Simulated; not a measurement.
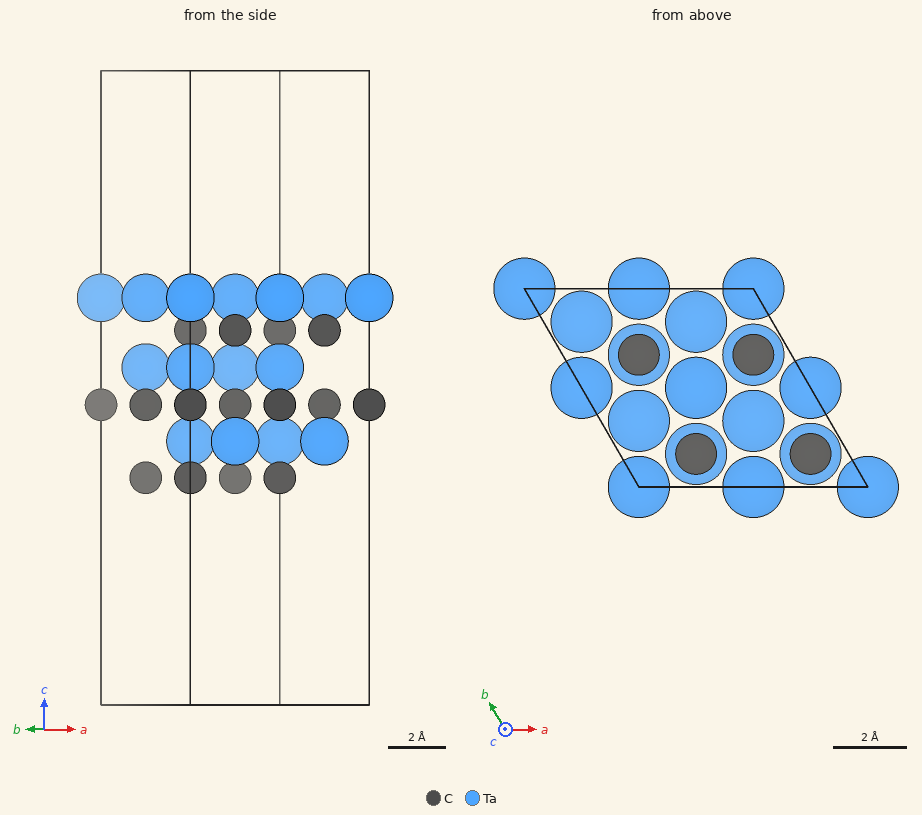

A spheres-only picture of a periodic slab, seen from the side and from above. The surface normal points up in side views; the box is the simulation cell.

The cell holds 12 Ta, 12 C. The slab was cut from bulk TaC (Fm-3m).

Name the terminations.

Answer. The top face ends in Ta, the bottom face in C. The faces differ, so the slab can carry a dipole.

What height do the atoms span?

Answer. About 6 Å from the lowest to the highest atom, with about 16 Å of vacuum to the next image.

What layers make up the slab, from top to bottom?

Answer. Six planes: Ta / C / Ta / C / Ta / C.

Give the Miller indices of the face.

Answer. (1 1 1).

All computed values are from DFT PBE, scalar-relativistic, plane waves, PAW. Settings: E_cut = 420 eV, k-grid 4×4×1, Gaussian smearing of 0.1 eV, no spin polarisation.

What is the work function on either side?

Answer. 4.71 eV at the top and 6.82 eV at the bottom.

It goes back to a structure based on an entry of the Crystallography Open Database, from which, or from its relaxed cell, a slab was cut. The atoms were relaxed in a fixed cell with the program, DFT PBE, scalar-relativistic, plane waves, PAW, but for twelve held in place.

Some atoms or directions were held in place while the rest relaxed, and force components of up to 3.4 eV/Å remain.

Cost: a run of the PBE relaxation behind this (24 atoms in its input) took 76 s of wall time on 4 threads of Arm Neoverse V1, with a peak memory of 1.7 GiB. The command was `dft run input.yaml --threads 4 --pin off --max-ram 10240MiB --backend cpu --events-out ev --progress --plain --runs-dir out`. The host was shared, so the time is rough. The program was a development build.
